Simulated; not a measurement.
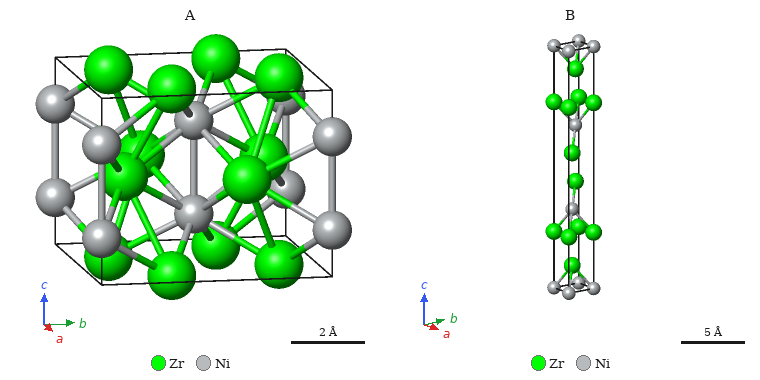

Two structures of Zr2Ni, each relaxed to rest (conventional cells in solid outline, small ones repeated, not to one scale). Method: DFT PBE, scalar-relativistic, plane waves, PAW, without spin polarisation (spin-restricted runs, not always the ground states).

Name structures A and B.

A: 12 atoms a cell on a body-centred tetragonal lattice, I4/mcm. B: 9 atoms a cell on a rhombohedral (trigonal R) lattice, R-3m.

Which of the two does the method prefer?

A is lower, by 345 meV/atom at this level of theory (energies at zero smearing). Volumes: A 18.5, B 19.4 Å³/atom.

One or both may be structure types tried for this composition rather than known phases.

Timing: of two timed runs behind this (PBE cell relaxation), the shorter took 50 s of wall time and the longer 68 s, on one thread of Intel Xeon 6975P-C (Granite Rapids), where recorded. Some shared hosts; development build.
